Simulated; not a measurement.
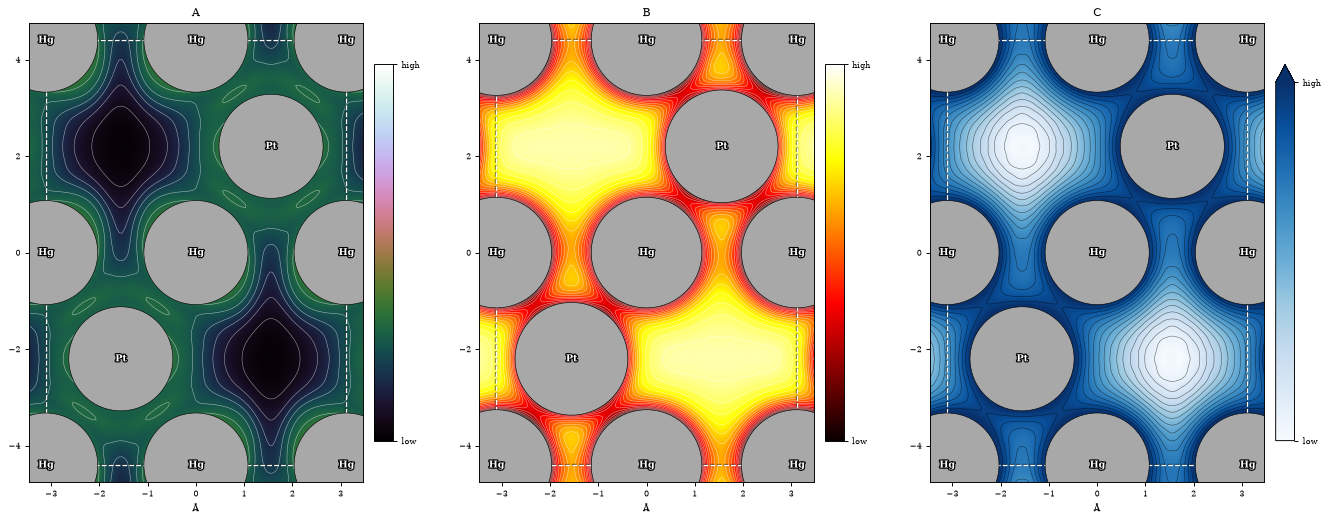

Hg4Pt: 3 fields on the (101̄) plane of the conventional cell, with unlabelled colour scales. Grey discs cover the atomic cores.

Space group Im-3m.

Level of theory: DFT PBEsol, scalar-relativistic, plane waves, PAW.

Question: Which field does each panel show? The fields are: electron localisation function, electrostatic potential energy of an electron and valence pseudo-density.

Answer: Panel A: electron localisation function. Panel B: electrostatic potential energy of an electron (low next to the atoms, rising into the space between them). Panel C: valence pseudo-density. From the grid: Hg–Pt (2.70 Å): the density is about 0.43 e/Å³ at the midpoint; the ELF is about 0.30 at the midpoint (no shared electron pair shows on this line).

A run of the PBEsol single point behind this (10 atoms in its input) took 36 s (wall time) on one thread of Intel Xeon Platinum 8488C (Sapphire Rapids), with a peak memory of 0.77 GiB. The host was shared with other jobs. The program was a development build.
